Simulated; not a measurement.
**Single-point calculation of CuO (part 2 of 2)**

Continued. System: CuO (C2/c, 8 atoms in the cell). Method: DFT PBEsol+U, scalar-relativistic, plane waves, PAW, Ueff = 7 eV on Cu atom 1 d; Ueff = 7 eV on Cu atom 2 d; Ueff = 7 eV on Cu atom 5 d; Ueff = 7 eV on Cu atom 6 d, spin-polarised; cutoff 420 eV, 7×7×4 k-mesh, Gaussian smearing of 0.05 eV, collinear spins. The structure derives from an entry of the Crystallography Open Database. It belongs to a series of runs on one base structure; here: antiferromagnetic start, free.

## Output, continued
```
--- Stress (GPa, compression-positive) ---
       -0.219357       0.000028      -0.319024
        0.000028       0.728932      -0.000000
       -0.319130      -0.000000       0.362368
  P = ⅓ Tr σ = 0.2906 GPa (2.906 kbar)
--- Band table (eV; the first three rows and the last of 198) ---
  k-point 0 ↑: bands = ["-100.7383", "-100.7371", "-99.9717", "-99.9703", "-58.6095", "-58.6025", "-58.5839", "-58.5790", "-57.6359", "-57.6214", "-57.6202", "-57.6186", "-57.5623", "-57.5539", "-57.2759", "-57.2674", "-7.6978", "-6.2758", "-6.2265", "-6.1531", "2.7962", "3.4022", "3.7722", "4.0626", "4.6055", "5.0870", "5.3048", "5.3148", "5.7655", "5.8115", "5.9021", "5.9815", "6.0571", "6.0779", "6.2815", "6.3870", "6.3927", "6.4761", "6.6340", "7.5247", "7.8383", "8.0057", "8.3863", "8.5221", "9.0985", "9.2320", "9.2709", "9.6046", "10.1752", "11.3568", "13.2328", "13.2680", "13.4441", "15.2700", "17.9819", "19.0191", "20.1836", "20.4541", "22.1078", "23.3263", "24.4160", "25.2937", "26.0052"]
  k-point 1 ↑: bands = ["-100.7380", "-100.7369", "-99.9714", "-99.9700", "-58.6095", "-58.6025", "-58.5840", "-58.5790", "-57.6360", "-57.6214", "-57.6203", "-57.6186", "-57.5624", "-57.5539", "-57.2760", "-57.2675", "-7.5167", "-6.4865", "-6.3325", "-6.1051", "3.2775", "3.6567", "3.8165", "4.2450", "4.4855", "5.0098", "5.2366", "5.2555", "5.5122", "5.6437", "5.6971", "5.8469", "5.9315", "6.1252", "6.2355", "6.3247", "6.4431", "6.4692", "6.7808", "7.6550", "7.7839", "7.8558", "8.4310", "8.7644", "8.7915", "9.3014", "9.3793", "9.5928", "10.0621", "11.2207", "12.8122", "13.1685", "14.3141", "15.8600", "17.1791", "18.6180", "20.2036", "21.3746", "21.8242", "24.1869", "24.5854", "25.3125", "26.6373"]
  k-point 2 ↑: bands = ["-100.7377", "-100.7367", "-99.9711", "-99.9698", "-58.6095", "-58.6025", "-58.5840", "-58.5790", "-57.6361", "-57.6214", "-57.6203", "-57.6187", "-57.5625", "-57.5539", "-57.2761", "-57.2675", "-7.0424", "-7.0364", "-6.3707", "-6.0754", "3.8641", "4.2070", "4.2312", "4.4124", "4.4147", "4.4255", "4.8100", "4.9254", "5.2603", "5.6008", "5.6605", "5.8853", "5.9990", "6.0137", "6.1263", "6.2703", "6.4042", "6.4891", "7.0358", "7.4752", "7.8957", "7.9792", "8.0131", "8.2992", "9.1954", "9.3912", "9.7214", "9.8260", "9.8468", "11.0277", "12.4192", "13.0284", "15.7748", "15.8666", "17.1080", "17.1861", "21.0102", "21.0588", "23.6351", "23.6530", "24.8749", "24.8789", "26.2286"]
  k-point 98 ↓: bands = ["-100.7386", "-100.7379", "-99.9718", "-99.9716", "-58.6100", "-58.6023", "-58.5830", "-58.5804", "-57.6358", "-57.6226", "-57.6199", "-57.6188", "-57.5639", "-57.5536", "-57.2772", "-57.2677", "-6.9357", "-6.7812", "-6.3064", "-6.1049", "3.6264", "3.6357", "3.8407", "4.0049", "4.3133", "4.9504", "5.0532", "5.1141", "5.3495", "5.4849", "5.8526", "5.9787", "6.0584", "6.2211", "6.3473", "6.4616", "6.4652", "6.5202", "6.9669", "7.0531", "7.6239", "7.9340", "7.9833", "8.0557", "8.4203", "8.6329", "9.2842", "9.5323", "10.8392", "11.1155", "12.6944", "13.1408", "16.7558", "16.9771", "18.3825", "18.7873", "19.2803", "19.7011", "21.7634", "21.9495", "23.5080", "24.0822", "25.2811"]
Occupation matrices written to [file]
--- Löwdin populations: 8 sites ---
  site symbol       q [e]    m [muB]
     0     Cu     17.9529     0.5250
     1     Cu     17.9529    -0.5250
     2      O      6.9298     0.0000
     3      O      6.9298     0.0000
     4     Cu     17.9529     0.5250
     5     Cu     17.9529    -0.5250
     6      O      6.9298     0.0000
     7      O      6.9298     0.0000
  spilling = 0.004690 (of n_electrons = 100.000000)
--- Occupation matrices: 4 shells (run DFT+U table (all-electron-ortho-atomic); ε = 6.00e-3) ---
  Cu0 d_3D: site group Ci (-1)
  Cu0 d_3D up     Tr n = 4.9612  λ = 0.984 0.986 0.997 0.997 0.998  [2× xy 0.36 Ag(1.00) | 3× z2 0.30 Ag(1.00)]
  Cu0 d_3D dn     Tr n = 4.4189  λ = 0.440 0.983 0.998 0.998 0.999  [xz 0.61 Ag(1.00) | xy 0.73 Ag(1.00) | 3× z2 0.30 Ag(1.00)]
  specified occupation → Cu0 d_3D up: matrix, ‖Δ‖_F = 0.0515, Tr Δ = -0.1112, displaced = 0.0556, d_λ = 0.0515; orbital distance = 0.0000
  specified occupation → Cu0 d_3D dn: matrix, ‖Δ‖_F = 0.4239, Tr Δ = -0.5189, displaced = 0.2595, d_λ = 0.4230; orbital distance = 0.0381
  Cu1 d_3D: site group Ci (-1)
  Cu1 d_3D up     Tr n = 4.4189  λ = 0.440 0.983 0.998 0.998 0.999  [xz 0.61 Ag(1.00) | xy 0.73 Ag(1.00) | 3× z2 0.30 Ag(1.00)]
  Cu1 d_3D dn     Tr n = 4.9612  λ = 0.984 0.986 0.997 0.997 0.998  [2× xy 0.36 Ag(1.00) | 3× z2 0.30 Ag(1.00)]
  specified occupation → Cu1 d_3D up: matrix, ‖Δ‖_F = 0.4239, Tr Δ = -0.5189, displaced = 0.2595, d_λ = 0.4230; orbital distance = 0.0381
  specified occupation → Cu1 d_3D dn: matrix, ‖Δ‖_F = 0.0515, Tr Δ = -0.1112, displaced = 0.0556, d_λ = 0.0515; orbital distance = 0.0000
  Cu4 d_3D: site group Ci (-1)
  Cu4 d_3D up     Tr n = 4.9612  λ = 0.984 0.986 0.997 0.997 0.998  [2× xy 0.36 Ag(1.00) | 3× z2 0.30 Ag(1.00)]
  Cu4 d_3D dn     Tr n = 4.4189  λ = 0.440 0.983 0.998 0.998 0.999  [xz 0.61 Ag(1.00) | xy 0.73 Ag(1.00) | 3× z2 0.30 Ag(1.00)]
  specified occupation → Cu4 d_3D up: matrix, ‖Δ‖_F = 0.0515, Tr Δ = -0.1112, displaced = 0.0556, d_λ = 0.0515; orbital distance = 0.0000
  specified occupation → Cu4 d_3D dn: matrix, ‖Δ‖_F = 0.4239, Tr Δ = -0.5189, displaced = 0.2595, d_λ = 0.4230; orbital distance = 0.0381
  Cu5 d_3D: site group Ci (-1)
  Cu5 d_3D up     Tr n = 4.4189  λ = 0.440 0.983 0.998 0.998 0.999  [xz 0.61 Ag(1.00) | xy 0.73 Ag(1.00) | 3× z2 0.30 Ag(1.00)]
  Cu5 d_3D dn     Tr n = 4.9612  λ = 0.984 0.986 0.997 0.997 0.998  [2× xy 0.36 Ag(1.00) | 3× z2 0.30 Ag(1.00)]
  specified occupation → Cu5 d_3D up: matrix, ‖Δ‖_F = 0.4239, Tr Δ = -0.5189, displaced = 0.2595, d_λ = 0.4230; orbital distance = 0.0381
  specified occupation → Cu5 d_3D dn: matrix, ‖Δ‖_F = 0.0515, Tr Δ = -0.1112, displaced = 0.0556, d_λ = 0.0515; orbital distance = 0.0000
  Tr n, λ and their labels are of the run-group-symmetrised matrices; stabiliser: 8 of 16 elements of G0×{1,Θ} (closed), max defect 2.4e-6 at τ = 1.3e-3
```

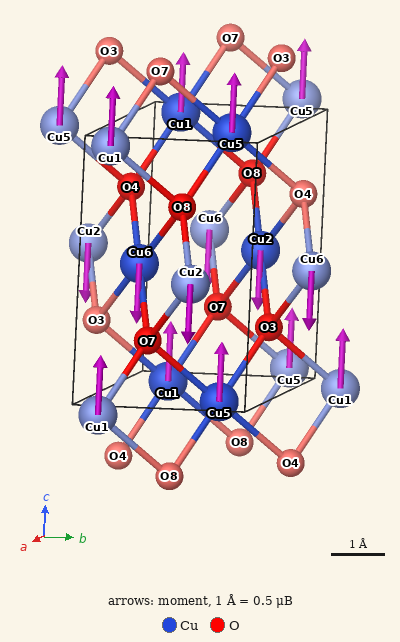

**Figure 1.** Magnetic moments of the sites as pink arrows (ball-and-stick view of the cell of the calculation, set on other vectors, seen slightly off an axis; neighbours outside the cell are drawn fainter; atoms are numbered from 1 in the order of the input); small moments hardly show. The run is collinear, so the axis drawn is arbitrary. Site moments: Cu2, Cu6 (−0.58 μB); Cu1, Cu5 (0.58 μB). They are counted near the atoms and needn't add up to the moment of the cell.

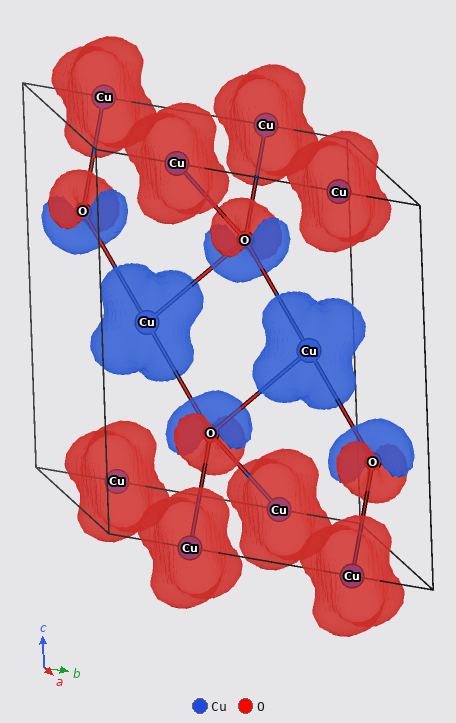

**Figure 2.** Isosurfaces of the magnetisation density (up minus down) at +0.06 (red) and −0.06 e/Å³ (blue), seen slightly off an axis. Sticks mark near contacts. The outline is the calculation cell. The cell of the calculation (8 atoms) carries 0.0 μB net. The plotted fields are those of the smooth pseudo-waves, so they aren't physical inside the PAW spheres.

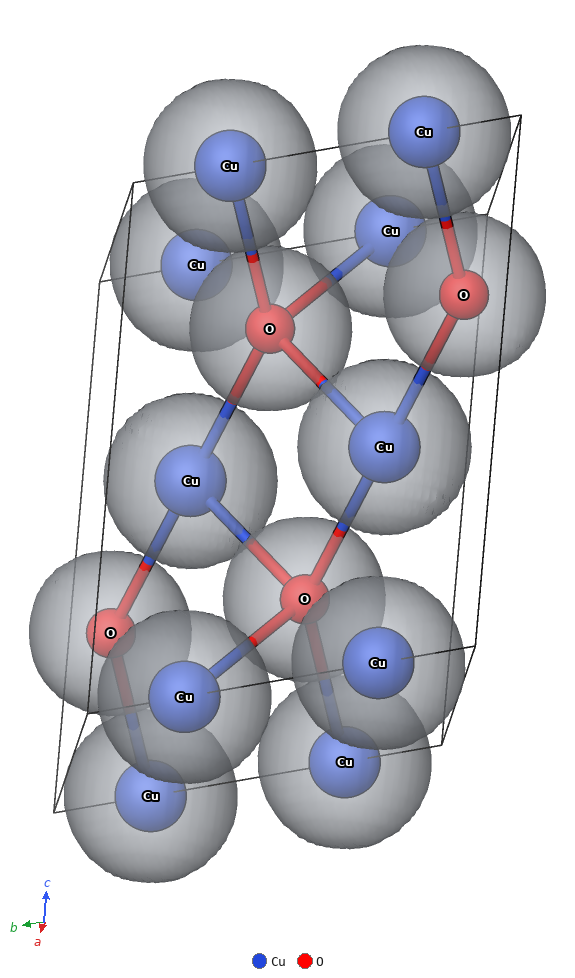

**Figure 3.** Isosurface of the valence pseudo-density at 0.8 e/Å³ (grey), seen at an oblique angle. Sticks mark near contacts. The outline is the calculation cell. At this value the density breaks into separate islands; it holds about 85 % of the electrons treated as valence (semicore included). It is pinched off along the Cu–O (1.95 Å) contacts. On the grid the lowest density along these lines, outside the cores, is 0.65 e/Å³ (Cu–O, 1.95 Å).

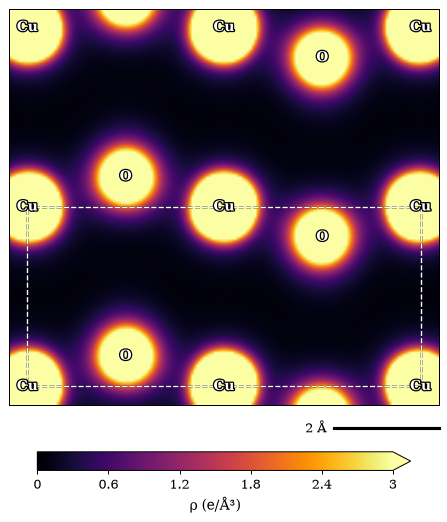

**Figure 4.** Valence charge density (pseudo) on the (111) plane of the calculation cell. Atoms in the plane: Cu and O. Cu–O (1.96 Å): the density is about 0.62 e/Å³ at the midpoint. Away from the nuclei the density in this plane falls to 0.06 e/Å³ at its lowest.

This output came from the following input.

## The input
```yaml
crystal:
  lattice:
    - [4.68369924, 0.0, 0.0]
    - [4.68369924, 3.42259944, 0.0]
    - [-0.85002986, 0.0, 5.05786919]
  atoms:
    - { symbol: Cu, position: [0.0, 0.25, 0.0], spin: 1.0 }
    - { symbol: Cu, position: [0.5, 0.75, 0.5], spin: -1.0 }
    - { symbol: O, position: [0.5816, 0.9184, 0.25] }
    - { symbol: O, position: [0.4184, 0.0816, 0.75] }
    - { symbol: Cu, position: [0.0, 0.75, 0.0], spin: 1.0 }
    - { symbol: Cu, position: [0.5, 0.25, 0.5], spin: -1.0 }
    - { symbol: O, position: [0.5816, 0.4184, 0.25] }
    - { symbol: O, position: [0.4184, 0.5816, 0.75] }
basis:
  ecutwfc: 420
  ecutrho_ratio: 4
kpoints:
  mp_grid: { grid: [7, 7, 4] }
hamiltonian:
  xc: pbesol
  hubbard:
    sites:
      - { site: 0, l: d, u_eff: 7.0, starting_ns: [{ spin: up, occupation_matrix: s0up }, { spin: down, occupation_matrix: s0down }] }
      - { site: 1, l: d, u_eff: 7.0, starting_ns: [{ spin: up, occupation_matrix: s1up }, { spin: down, occupation_matrix: s1down }] }
      - { site: 4, l: d, u_eff: 7.0, starting_ns: [{ spin: up, occupation_matrix: s4up }, { spin: down, occupation_matrix: s4down }] }
      - { site: 5, l: d, u_eff: 7.0, starting_ns: [{ spin: up, occupation_matrix: s5up }, { spin: down, occupation_matrix: s5down }] }
    occupation_matrices:
      s0up:
        matrix:
          - [0.97, 0.0, 0.0, 0.0, 0.0]
          - [0.0, 0.97, 0.0, 0.0, 0.0]
          - [0.0, 0.0, 0.97, 0.0, 0.0]
          - [0.0, 0.0, 0.0, 0.97, 0.0]
          - [0.0, 0.0, 0.0, 0.0, 0.97]
      s0down:
        matrix:
          - [0.96989, 0.00817, -0.00581, 0.0027, 0.00118]
          - [0.00817, 0.38912, 0.41301, -0.19165, -0.08394]
          - [-0.00581, 0.41301, 0.67635, 0.13626, 0.05968]
          - [0.0027, -0.19165, 0.13626, 0.90677, -0.02769]
          - [0.00118, -0.08394, 0.05968, -0.02769, 0.95787]
      s1up:
        matrix:
          - [0.96989, 0.00817, 0.00581, 0.0027, -0.00118]
          - [0.00817, 0.38912, -0.41301, -0.19165, 0.08394]
          - [0.00581, -0.41301, 0.67635, -0.13626, 0.05968]
          - [0.0027, -0.19165, -0.13626, 0.90677, 0.02769]
          - [-0.00118, 0.08394, 0.05968, 0.02769, 0.95787]
      s1down:
        matrix:
          - [0.97, 0.0, 0.0, 0.0, 0.0]
          - [0.0, 0.97, 0.0, 0.0, 0.0]
          - [0.0, 0.0, 0.97, 0.0, 0.0]
          - [0.0, 0.0, 0.0, 0.97, 0.0]
          - [0.0, 0.0, 0.0, 0.0, 0.97]
      s4up:
        matrix:
          - [0.97, 0.0, 0.0, 0.0, 0.0]
          - [0.0, 0.97, 0.0, 0.0, 0.0]
          - [0.0, 0.0, 0.97, 0.0, 0.0]
          - [0.0, 0.0, 0.0, 0.97, 0.0]
          - [0.0, 0.0, 0.0, 0.0, 0.97]
      s4down:
        matrix:
          - [0.96989, 0.00817, -0.00581, 0.0027, 0.00118]
          - [0.00817, 0.38912, 0.41301, -0.19165, -0.08394]
          - [-0.00581, 0.41301, 0.67635, 0.13626, 0.05968]
          - [0.0027, -0.19165, 0.13626, 0.90677, -0.02769]
          - [0.00118, -0.08394, 0.05968, -0.02769, 0.95787]
      s5up:
        matrix:
          - [0.96989, 0.00817, 0.00581, 0.0027, -0.00118]
          - [0.00817, 0.38912, -0.41301, -0.19165, 0.08394]
          - [0.00581, -0.41301, 0.67635, -0.13626, 0.05968]
          - [0.0027, -0.19165, -0.13626, 0.90677, 0.02769]
          - [-0.00118, 0.08394, 0.05968, 0.02769, 0.95787]
      s5down:
        matrix:
          - [0.97, 0.0, 0.0, 0.0, 0.0]
          - [0.0, 0.97, 0.0, 0.0, 0.0]
          - [0.0, 0.0, 0.97, 0.0, 0.0]
          - [0.0, 0.0, 0.0, 0.97, 0.0]
          - [0.0, 0.0, 0.0, 0.0, 0.97]
    ns_hold: { iters: 8 }
scf:
  occupations: { method: gaussian, width: 0.05 }
  lower_state_search: "off"
  max_iter: 150
output:
  forces: true
  stress: true
  eigenvalues: true
  populations: true
  hubbard:
    sites:
      - { site: 0, l: d }
      - { site: 1, l: d }
      - { site: 4, l: d }
      - { site: 5, l: d }
  write_density: true
  write_potential: true
  elf: true
  volumetric_format: npy
magnetization:
  spin_polarized: true
```

Launched with:
```bash
dft run input.yaml --threads 4 --pin off --max-ram 6144MiB --backend cpu --events-out ev --progress --plain --runs-dir out
```

## Results in brief

- outcome: converged
- space group (tolerance 0.01 Å): C2/c (15)
- electrons treated: 100
- free energy: −28587.7584 eV
- Fermi energy: 11.676 eV
- gap on the k-point mesh: 0.64 eV
- net moment of the cell: 0.00 μB
- integrated absolute moment: 3.02 μB
- pressure: 0.29 GPa
- largest force (length of the vector): 0.059 eV/Å
- hardware: 4 threads of Arm Neoverse V2, 24 GiB of memory available, shared host
- wall time: 55 s (CPU time 3.6 min)
- peak memory: 1.1 GiB
